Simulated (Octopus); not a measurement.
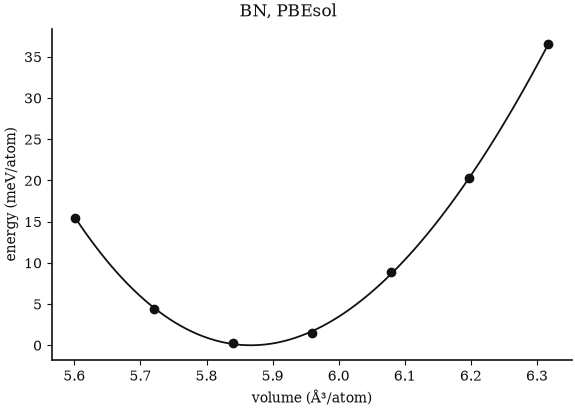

The plot gives the computed energy against volume for BN, space group F-43m (No. 216).

Cell as given: a = 2.564 Å, b = 2.564 Å, c = 2.564 Å, α = 60.00°, β = 60.00°, γ = 60.00°; 2 atoms.

How it was computed, with Octopus 16.4: DFT on a real-space grid with pseudopotentials, no spin polarisation; energies at scaled volumes of the given cell, shape and fractions fixed, counted from the fit's minimum, third-order Birch-Murnaghan fit. Level: PBEsol.

```json
{"setting": "k mesh", "value": "13×13×13"}
{"setting": "occupations", "value": "Fermi–Dirac"}
{"setting": "smearing width", "value": "0.05 eV"}
{"setting": "potentials", "value": "pseudodojo_pbesol"}
{"setting": "program settings", "value": "grid points 20,20,20"}
```

This calculation gives: equilibrium volume 5.87 Å³/atom and bulk modulus 382 GPa.

Now B is replaced by Ru on all its sites, which gives RuN in the same structure. The second calculation uses k mesh 10×10×10. Predict the effect.

The equilibrium volume rises from 5.87 to 11.42 Å³/atom (+95 %) and the bulk modulus falls from 382 to 287 GPa (−25 %).

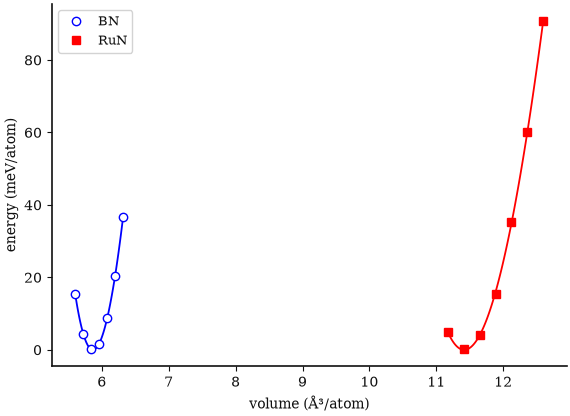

The two results together.

V0 and the bulk modulus come from third-order Birch–Murnaghan fits.

Time and hardware: 16 timed runs behind this (PBEsol equation of state; inputs of 2 atoms) took 2.3 to 30 min of wall time each (median 4 min), on one thread of Arm Neoverse V2. The hosts were shared with other jobs.
